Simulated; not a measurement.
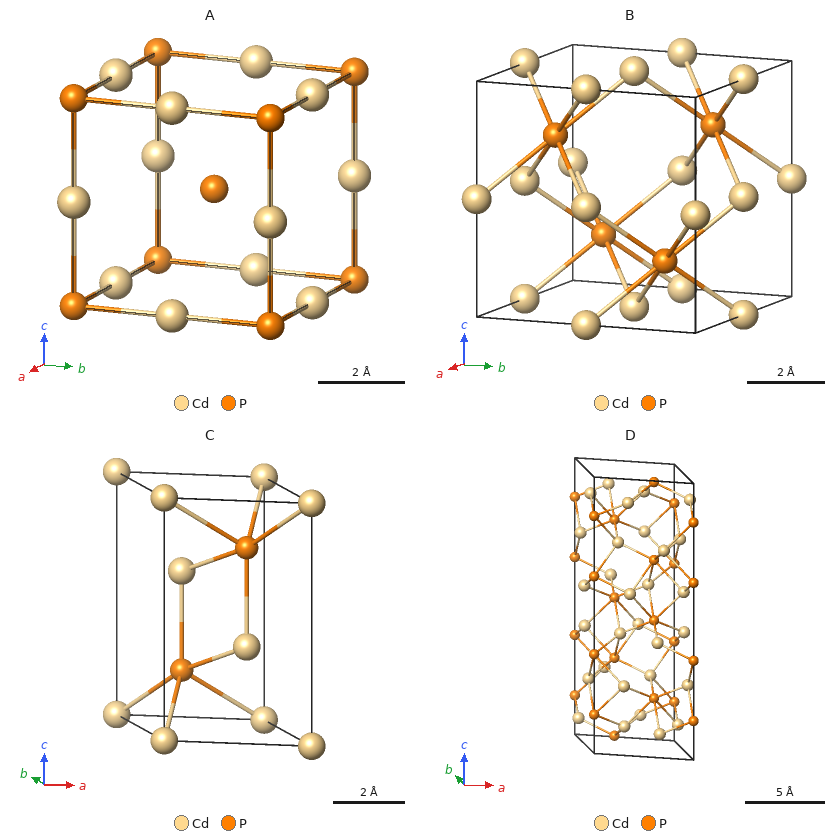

Four structures of Cd3P2, each relaxed to rest (conventional cells in solid outline, small ones repeated, each panel with its own scale). Method: DFT PBE, scalar-relativistic, plane waves, PAW, without spin polarisation.

Question: Give the type and space group of each panel.

Answer: A: 5 atoms a cell on a primitive cubic lattice, Pm-3m; B: 10 atoms a cell on a primitive cubic lattice, Pn-3m; C: 5 atoms a cell on a primitive hexagonal lattice, P-3m1; D: 30 atoms a cell on a rhombohedral (trigonal R) lattice, R-3c.

Question: Which of these is lowest in energy, and how far above it do the others lie?

Answer: D, then C (+15 meV/atom), B (+112 meV/atom) and A (+513 meV/atom), energies at zero smearing.

Question: Collect the results in a table.

Answer:
| panel | structure | E − E(lowest) (meV/atom) | volume (Å³/atom) | gap (eV) |
| --- | --- | --- | --- | --- |
| D | R-3c | 0 | 23.7 | 0.12 |
| C | P-3m1 | 15 | 22.0 | metal |
| B | Pn-3m | 112 | 24.5 | metal |
| A | Pm-3m | 513 | 24.9 | metal |

Some of these may be structure types tried for this composition rather than known phases, and the most stable form need not be among them. Gaps are taken on the k-mesh, the band path or extra points of each run.

Cost: 4 timed runs behind this (PBE cell relaxation; inputs of 5 to 10 atoms) took 16 s to 4.9 min of wall time each, on one thread of various Arm Neoverse and Intel Xeon processors. Launch command of the longest: `dft run input.yaml --threads 1 --pin off --max-ram 2560MiB --backend cpu --events-out ev --progress --plain --runs-dir out`. The hosts were shared, so the times are rough. The program was a development build.
